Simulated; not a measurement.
**PtSe$_{2}$: 8 runs along one coordinate**

System: PtSe$_{2}$ (3 atoms in the cell).
Method: DFT PBE+D3(BJ), scalar-relativistic, plane waves, PAW, no spin polarisation.

The 8 runs differ only in the geometry, by a shift of atoms along one path in a fixed cell. The shift s is measured from run 5: Se2 moves along the Cartesian direction (0.00, 1.00, 0.00), and Se3 with it in fixed proportion. The structure derives from an entry of the Crystallography Open Database.

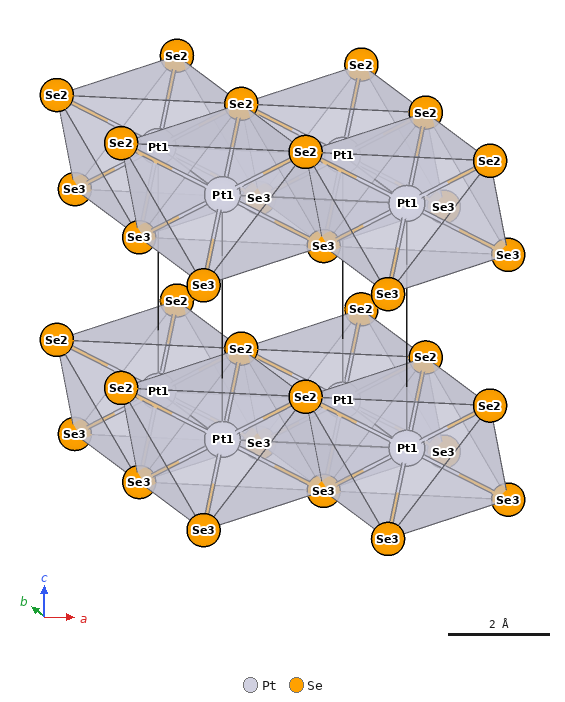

Figure 1. The structure of run 5 (polyhedral view of the cell of the calculation, seen slightly off an axis; polyhedra are completed across the faces of the cell; atoms are numbered from 1 in the order of the input).

**Input of run 5**
```yaml
crystal:
  lattice:
    - [3.7240006046, 0.0, 0.0]
    - [-1.8620003023, 3.2250791273, 0.0]
    - [0.0, 0.0, 5.062]
  atoms:
    - { symbol: Pt, position: [0.0, 0.0, 0.0] }
    - { symbol: Se, position: [0.337984382, 0.675968764, 0.25] }
    - { symbol: Se, position: [0.662015618, 0.324031236, 0.75] }
basis:
  ecutwfc: 420
kpoints:
  mp_grid: { grid: [12, 12, 10] }
hamiltonian:
  xc: pbe
  dispersion: d3bj
scf:
  occupations: { method: gaussian, width: 0.15 }
output:
  forces: true
  stress: true
  eigenvalues: true
```

Command:
```bash
dft run input.yaml --threads 2 --pin off --max-ram 5120MiB --backend cpu --events-out ev --progress --plain --runs-dir out
```

Run 4 differs from it as follows:
```diff
-    - { symbol: Se, position: [0.337984382, 0.675968764, 0.25] }
-    - { symbol: Se, position: [0.662015618, 0.324031236, 0.75] }
+    - { symbol: Se, position: [0.3286822847, 0.6573645693, 0.25] }
+    - { symbol: Se, position: [0.6713177153, 0.3426354307, 0.75] }
```

**Results, with one run withheld**

| run | shift s of Se2 (Å) | free energy per atom, from the lowest run given (meV) | pressure (GPa) | force along the path (eV/Å) |
| --- | --- | --- | --- | --- |
| 1 | −0.1500 | 46.15 | 4.76 | 2.546 |
| 2 | −0.1200 | 24.19 | 4.18 | 1.853 |
| 3 | −0.0900 | 8.98 | 3.78 | 1.196 |
| 4 | −0.0600 | ? | ? | ? |
| 5 | 0.0000 | 0.00 | 3.55 | −0.535 |
| 6 | 0.0300 | 7.84 | 3.76 | −1.026 |
| 7 | 0.0600 | 20.38 | 4.11 | −1.472 |
| 8 | 0.0750 | 28.25 | 4.34 | −1.676 |

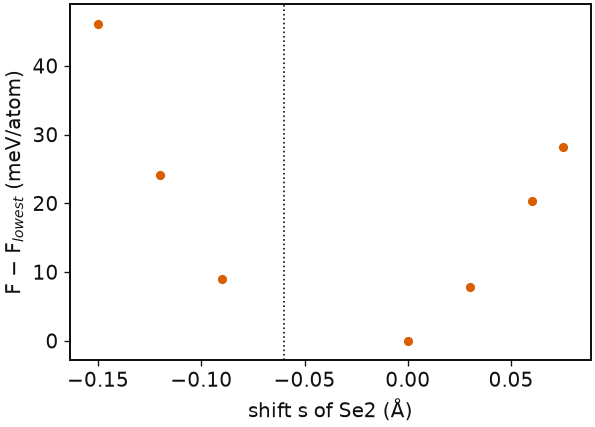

Figure 2. Free energy per atom of the runs given; the dotted line marks run 4.

Fit the runs given and predict run 4.

A cubic polynomial in the coordinate, fitted to the 7 runs given, misses them by at most 0.02 meV per atom. With x = s + 0.0279, it reads F = −2.6658 + 12.539 x + 3063.7 x² − 2570.1 x³ (meV per atom). At run 4 it gives 0.17 meV per atom, and the run itself gives 0.14. The slope of the fit gives a force −dF/ds of 0.576 eV/Å along the path (summed over the atoms that move), and the printed forces give 0.578 eV/Å. The fit has its minimum at s = −0.0299 Å.

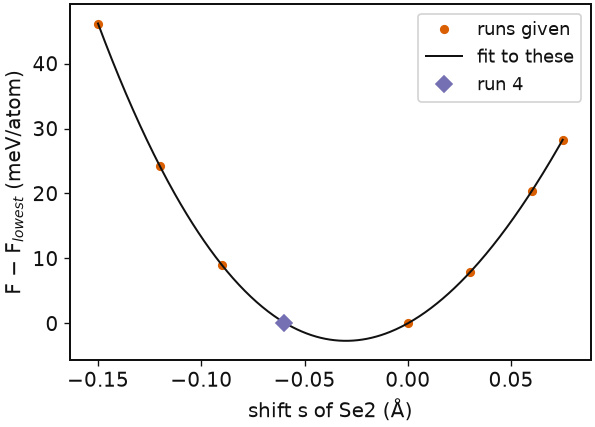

Figure 3. The fit and the withheld run.

**Output, shortened to warnings, some set-up lines, iterations and results (run 4)**
```
Basis set: ecut = 420 eV, 1205 PW (Γ), exchange–correlation on 50×50×72 points (8 copies of the dense FFT grid, shifted against one another)
Symmetry: 4 space group operations
k-points: 398 of 1440
Initial density: superposition of atomic densities (neutral atoms: chi_scale 0, normalization atom), corrected by the library's trained network
[...]
SCF iter   1: F=—  HF=-23463.677902 eV  |F-HF|=—  |Δ(HF+E_count)|=         —  Δρ=2.84e-3  dr2=3.63e-3  ethr=1.77e-3  ⟨swp⟩=5.1  Hψ=45227  notcnv=0
SCF iter   2: F=—  HF=-23463.680008 eV  |F-HF|=—  |Δ(HF+E_count)|=   2.11e-3  Δρ=1.65e-3  dr2=2.33e-3  ethr=7.26e-6  ⟨swp⟩=2.1  Hψ=24509  notcnv=0
SCF iter   3: F=—  HF=-23463.679501 eV  |F-HF|=—  |Δ(HF+E_count)|=   5.06e-4  Δρ=3.27e-4  dr2=6.08e-5  ethr=4.65e-6  ⟨swp⟩=2.0  Hψ=15285  notcnv=0
SCF iter   4: F=—  HF=-23463.679485 eV  |F-HF|=—  |Δ(HF+E_count)|=   1.67e-5  Δρ=4.14e-5  dr2=5.68e-7  ethr=1.22e-7  ⟨swp⟩=2.0  Hψ=21235  notcnv=0
SCF iter   5: F=—  HF=-23463.679486 eV  |F-HF|=—  |Δ(HF+E_count)|=   9.51e-7  Δρ=9.66e-6  dr2=1.16e-7  ethr=1.14e-9  ⟨swp⟩=3.0  Hψ=22070  notcnv=0
SCF iter   6: F=-23463.679486 eV  HF=-23463.679486 eV  |F-HF|=3.39e-9  |Δ(HF+E_count)|=   2.38e-9  Δρ=3.25e-6  dr2=5.48e-9  ethr=2.00e-10  ⟨swp⟩=6.2  Hψ=50010  notcnv=0
SCF 1 converged in 6 iterations: F = -23463.679486 eV  dr2 = 5.48e-9
SCF converged after 6 iterations
Free energy (F): -23463.679486 eV
Harris-Foulkes:  -23463.679486 eV  (|F-HF|=3.39e-9)
Internal energy: -23463.672764 eV  (E = F + TS)
E sigma→0 (E₀):  -23463.676125 eV
Entropy (-TS):   -0.006721 eV (-2.240 meV/atom)
Fermi energy:    13.328135 eV
--- Per-component energies (eV) ---
  E_band       = -958.407715
  E_kinetic    = 876.410548
  E_local      = -6792.580452  (includes V_loc(G=0)·N_el)
  E_nonlocal   = -990.496082
  E_hartree    = 3151.242796
  E_xc         = -471.396907
  E_vxc        = -500.879550  (∫ρ·V_xc dr)
  E_paw        = -13277.938881  (= ΣΔE_a)
  E_vpaw       = 146.652005  (= ΣTr[D̂ρ^β])
  E_aug_tail   = -0.000985  (compensation charges beyond the density's cutoff)
  E_ewald      = -5957.481504
  E_disp       = -1.431298  (pairwise vdW)
  E_smearing   = -0.006721  (= −TS)
  E_closure    = -0.000000  (closes the sum)
  Σ components = -23463.679486   (vs F -23463.679486, Δ=0.00e0)
--- Forces (eV/Å), atoms counted from 1 ---
  atom   1  Pt     0.00000000     0.00000000    -0.00000000
  atom   2  Se    -0.00000000     0.28892103     0.61081196
  atom   3  Se     0.00000000    -0.28892103    -0.61081196
  max |Σ_I F_I| component: 3.16e-30 eV/Å
--- Stress (GPa, compression-positive) ---
        3.287996      -0.000000      -0.000000
       -0.000000       5.188573       1.713713
       -0.000000       1.713713       2.168145
  P = ⅓ Tr σ = 3.5482 GPa (35.482 kbar)
```

Notes: Spin–orbit coupling is left out, which matters for Pt.

Time and hardware: 8 timed runs behind this (PBE+D3(BJ) single point; inputs of 3 atoms) needed 13 s of wall time each, on 2 threads of Arm Neoverse V2. The hosts were shared, so the times are rough. The program was a development build.
